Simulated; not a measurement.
## Electronic structure of CsSn₂Br₅ in real space

```xyz
32
Lattice="8.6118 0.0000 0.0000 0.0000 8.6118 0.0000 0.0000 0.0000 16.1579" Properties=species:S:1:pos:R:3 pbc="T T T"
Cs    0.0000    0.0000   12.1184
Cs    4.3059    4.3059    4.0395
Cs    0.0000    0.0000    4.0395
Cs    4.3059    4.3059   12.1184
Sn    2.7144    7.0204    0.0000
Sn    7.0204    2.7144    8.0790
Sn    1.5915    2.7144    0.0000
Sn    5.8974    7.0204    8.0790
Sn    5.8974    1.5915    0.0000
Sn    1.5915    5.8974    8.0790
Sn    2.7144    1.5915    8.0790
Sn    7.0204    5.8974    0.0000
Br    0.0000    0.0000    8.0790
Br    4.3059    4.3059    0.0000
Br    0.0000    0.0000    0.0000
Br    4.3059    4.3059    8.0790
Br    1.3658    5.6718    1.9979
Br    5.6718    1.3658   10.0769
Br    2.9401    1.3658    1.9979
Br    7.2460    5.6718   10.0769
Br    7.2460    2.9401    1.9979
Br    2.9401    7.2460   10.0769
Br    1.3658    2.9401   10.0769
Br    5.6718    7.2460    1.9979
Br    1.3658    2.9401    6.0810
Br    5.6718    7.2460   14.1600
Br    2.9401    7.2460    6.0810
Br    7.2460    2.9401   14.1600
Br    2.9401    1.3658   14.1600
Br    7.2460    5.6718    6.0810
Br    5.6718    1.3658    6.0810
Br    1.3658    5.6718   14.1600
```

Space group I4/mcm.

The calculation used an electronic-structure code, DFT PBE, scalar-relativistic, plane waves, PAW.

Core electrons are frozen (PAW), and the valence fields are smoothed inside the atomic spheres.

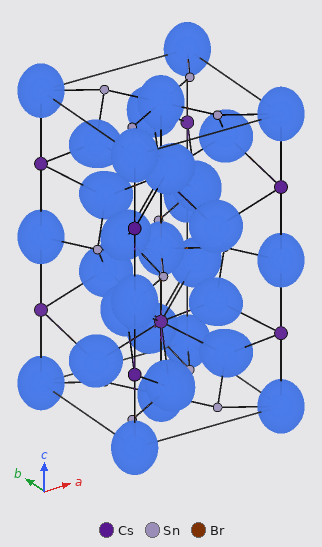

Figure 1. Isosurface of the ELF at 0.75 (blue), seen at an oblique angle. Only the valence region is drawn (cores and ρ < 0.01 e/Å³ removed). Sticks mark near contacts.

Q: Describe the localisation domains.

A: The surface consists of 20 regions wrapped around Br (the valence shell of each), counted in one cell of 32 atoms. Any copies at cell faces, edges or corners count once.


Sn–Br (2.76 Å): the ELF is about 0.45 at the midpoint. Cs–Br (3.83 Å): the ELF is about 0.05 at the midpoint; an ionic contact with no shared pair.

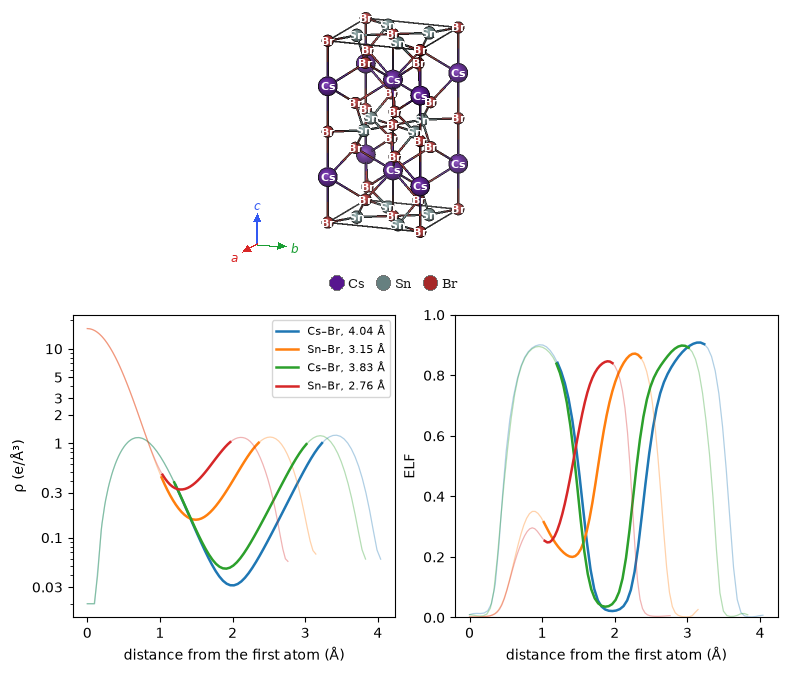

Figure 2. Valence charge density (pseudo) and ELF along straight lines between neighbouring atoms. Thin, pale parts lie inside the atomic spheres. The structure is drawn too.

Q: What can be read from the curves?

A: Cs–Br (4.04 Å): ρ at the midpoint is about 0.03 e/Å³; the ELF is about 0 at the midpoint (a largely ionic contact).
Sn–Br (3.15 Å): ρ at the midpoint is about 0.16 e/Å³; the ELF is about 0.25 at the midpoint.
Cs–Br (3.83 Å): ρ is about 0.05 e/Å³ halfway; the ELF is about 0.05 at the midpoint: a closed-shell, largely ionic contact.
Sn–Br (2.76 Å): the density is about 0.34 e/Å³ at the midpoint; the ELF is about 0.45 at the midpoint.

Q: Does the calculation give a band gap?

A: It is gapped, with a Kohn–Sham gap of 2.5 eV on the k-point mesh, an upper bound to the gap of this method.

Timing: the PBE single point behind this (16 atoms in its input) needed 83 s (wall time) on 8 threads of Intel Xeon Platinum 8259CL (Skylake/Cascade Lake), with a peak memory of 5.2 GiB. The command was `dft run input.yaml --threads 8 --pin off --max-ram 22528MiB --backend cpu --events-out ev --progress --plain --runs-dir out`. The host was shared, so the time is rough. The program was a development build.
